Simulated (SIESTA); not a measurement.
# AgBr: 7 runs along one coordinate

System: AgBr (Fm-3m, 2 atoms in the cell).
Method: Kohn-Sham DFT of a periodic cell, PBE, PseudoDojo 0.4 standard, converted to PSML, no spin polarisation (SIESTA 5.4.2).

The 7 runs differ only in the geometry, by an even scaling of the cell at fixed fractional positions. The structure derives from an entry of the Crystallography Open Database.

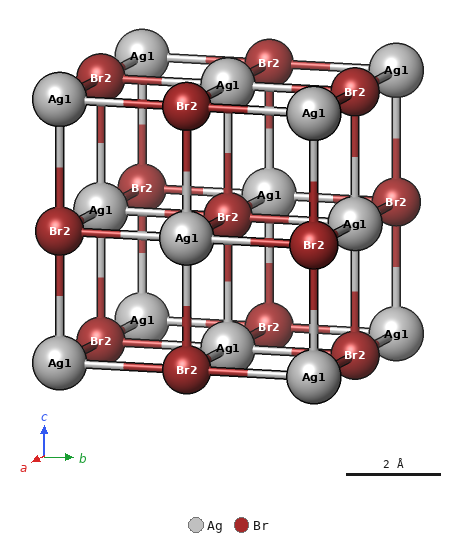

Figure 1. The structure of run 4 (ball-and-stick view of the cell 4 times as large as that of the calculation, set on its symmetry axes, seen slightly off an axis; atoms are numbered from 1 in the order of the input). An atom can appear more than once, as a periodic image.

### Input of run 4
```
SystemName                      AgBr
SystemLabel                     AgBr
NumberOfSpecies                 2
NumberOfAtoms                   2
%block ChemicalSpeciesLabel
  1  47 Ag
  2  35 Br
%endblock ChemicalSpeciesLabel

LatticeConstant                 1.0 Ang
%block LatticeVectors
     0.0000000000     2.8701500000     2.8701500000
     2.8701500000     0.0000000000     2.8701500000
     2.8701500000     2.8701500000     0.0000000000
%endblock LatticeVectors
AtomicCoordinatesFormat         Fractional
%block AtomicCoordinatesAndAtomicSpecies
     0.0000000000     0.0000000000     0.0000000000  1  Ag
     0.5000000000     0.5000000000     0.5000000000  2  Br
%endblock AtomicCoordinatesAndAtomicSpecies

%block kgrid.MonkhorstPack
    8   0   0  0.0
    0   8   0  0.0
    0   0   8  0.0
%endblock kgrid.MonkhorstPack
XC.Functional                   GGA
XC.Authors                      PBE
PAO.BasisSize                   DZP
PAO.EnergyShift                 0.003 Ry
Mesh.Cutoff                     800 Ry
OccupationFunction              FD
ElectronicTemperature           0.05 eV
MaxSCFIterations                120
SCF.MustConverge                false
SCF.Mixer.Method                Pulay
SCF.Mixer.Weight                0.25
SCF.Mixer.History               8
SCF.DM.Tolerance                5.0e-05
SCF.H.Tolerance                 1.0e-03 eV
WriteForces                     true
Charge.Mulliken                 end
Charge.Hirshfeld                end
Charge.Voronoi                  end
SaveRho                         true
SaveElectrostaticPotential      true
%block PAO.Basis
  Ag 5
  n=4 0 2
    2.721 0.000
  n=5 0 2
    7.985 0.000
  n=4 1 2
    3.101 0.000
  n=5 1 1
    7.985
  n=4 2 2
    5.129 0.000
%endblock PAO.Basis
```

Command:
```bash
siesta AgBr.fdf > AgBr.out 2>&1
```

Run 6 has the same physical settings and fractional positions; its lattice vectors (Å) are:
```
   0.000000    2.907919    2.907919
   2.907919    0.000000    2.907919
   2.907919    2.907919    0.000000
```

### Results, with one run withheld

```csv
run,volume per atom (Å³),"free energy per atom, from the lowest run given (meV)",pressure (GPa),gap on the mesh (eV)
1,22.225,46.78,6.31,1.00
2,22.698,30.30,4.87,1.00
3,23.171,17.90,3.59,1.00
4,23.644,8.99,2.50,0.99
5,24.116,3.26,1.41,1.00
6,24.589,?,?,?
7,25.062,0.00,−0.23,1.00
```

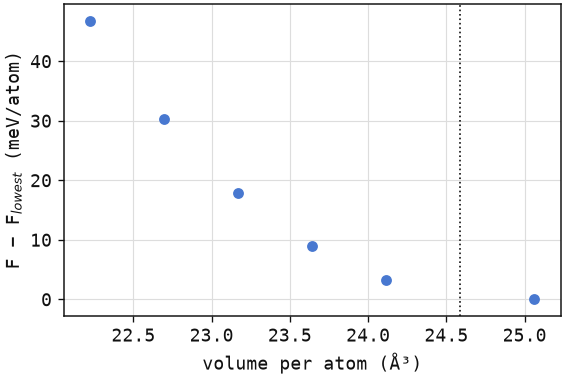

Figure 2. Free energy per atom of the runs given; the dotted line marks run 6.

What should run 6 give?

A cubic polynomial in V^(−2/3) (the Birch–Murnaghan form), fitted to the 6 runs given, misses them by at most 0.03 meV per atom. With x = V^(−2/3) − 0.12204 Å⁻², it reads F = 12.126 + 5203 x + 5.6265e+05 x² + 2.2938e+06 x³ (meV per atom). At run 6 it gives 0.37 meV per atom, and the run itself gives 0.45. The slope of the fit gives a pressure −dF/dV of 0.54 GPa there, and the run prints 0.53 GPa. The fit has its minimum at 24.899 Å³ per atom, where V d²F/dV² gives 41.7 GPa: the bulk modulus at this level, since symmetry fixes the shape and the positions.

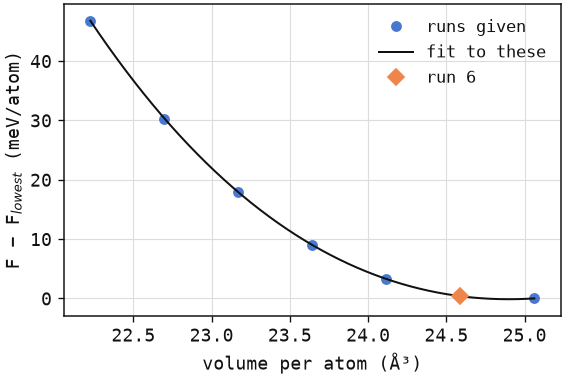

Figure 3. The fit and the withheld run.

### Some lines of the output (run 6)
```
[...]
outcell: Cell volume (Ang**3)        :     49.1787
stepf: Fermi-Dirac step function
siesta: Etot    =     -4645.058042
siesta: FreeEng =     -4645.058744
        iscf     Eharris(eV)        E_KS(eV)     FreeEng(eV)     dDmax    Ef(eV) dHmax(eV)
siesta: E_KS(eV) =            -4646.4647
siesta: E_KS - E_eggbox =     -4646.4647
siesta: Etot    =     -4646.464680
siesta: FreeEng =     -4646.464681
siesta:         Fermi =      -4.264557
siesta: Cell volume =         49.178708 Ang**3
    Orbital volume contribution        =           1.630446 eV
```

Notes: Points of doubt noted for this run: mulliken charges mean little with such far-reaching orbitals. With a small basis of atomic orbitals these values can differ much from converged plane-wave results.

Timing: 7 timed runs behind this (PBE single point; inputs of 2 atoms) needed 24 to 28 s of wall time each (median 27 s), on one thread of Arm Neoverse V1. The hosts were shared with other jobs, which can slow a run.
